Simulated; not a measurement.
System: BiF3.

Space group Fm-3m.

Input

```
crystal:
  lattice:
    - [0.0, 2.8916, 2.8916]
    - [2.8916, 0.0, 2.8916]
    - [2.8916, 2.8916, 0.0]
  atoms:
    - { symbol: Bi, position: [0.0, 0.0, 0.0] }
    - { symbol: F, position: [0.5, 0.5, 0.5] }
    - { symbol: F, position: [0.25, 0.25, 0.25] }
    - { symbol: F, position: [0.75, 0.75, 0.75] }
basis:
  ecutwfc: 420
  fft_grid_basis: typed
kpoints:
  mp_grid: { grid: [8, 8, 8] }
hamiltonian:
  xc: pbe
  pseudopotentials: { kind: paw }
scf:
  occupations: { method: gaussian, width: 0.05 }
output:
  forces: true
  stress: true
  eigenvalues: true
  bader: true
  write_density: true
  volumetric_format: npy
  elf: true
```

Launched as:

```sh
dft run input.yaml --threads 1 --pin off --max-ram 2560MiB --backend cpu --events-out ev --progress --plain --runs-dir out
```

The picture shows the conventional cell (a = 5.78 Å, b = 5.78 Å, c = 5.78 Å, α = 90.00°, β = 90.00°, γ = 90.00°).

Method: DFT PBE, scalar-relativistic, plane waves, PAW.

### How does the converged density differ from a superposition of free atoms?

Bi–F (2.50 Å): Δρ is −0.04 e/Å³ at the midpoint, so little or no bond charge builds up halfway.
Over the whole cell, outside the masked cores, the largest gain lies at the edge of the masked core of F, and the largest loss, 0.08 e/Å³, lies 1.1 Å from a bismuth nucleus.
In all about 0.25 e an atom is rearranged against the free atoms.
Bader charges: Bi +2.23 and F −0.74 e.

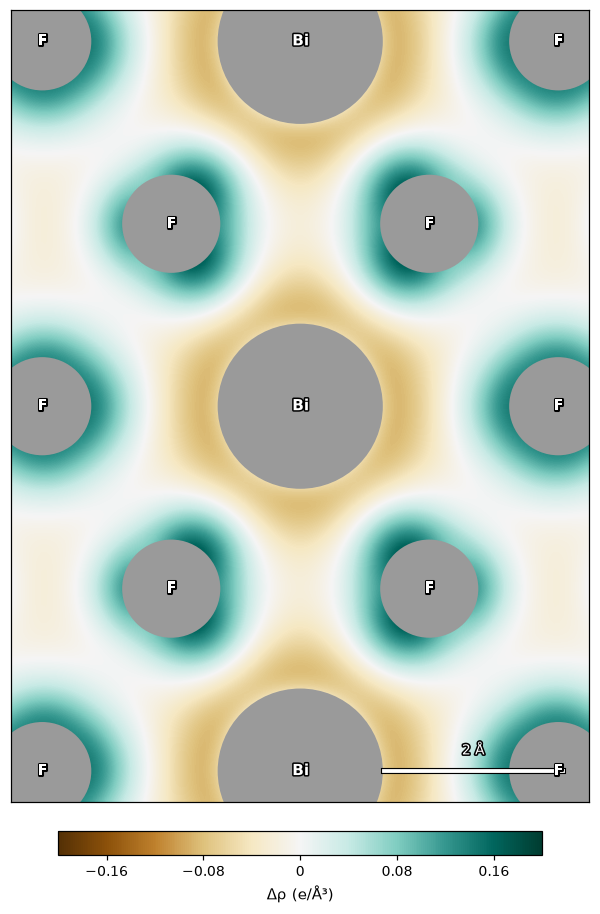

Computed deformation density: a map on the (011) plane of the conventional cell, with grey discs over the atomic cores.

Cores are masked to 0.9 Å (Bi) and 0.6 Å (F).

In a PAW calculation such maps are meaningful between the atoms, not at the nuclei.

The run took 32 s on 1 thread of Arm Neoverse N1 (shared host), peak memory 0.32 GiB.
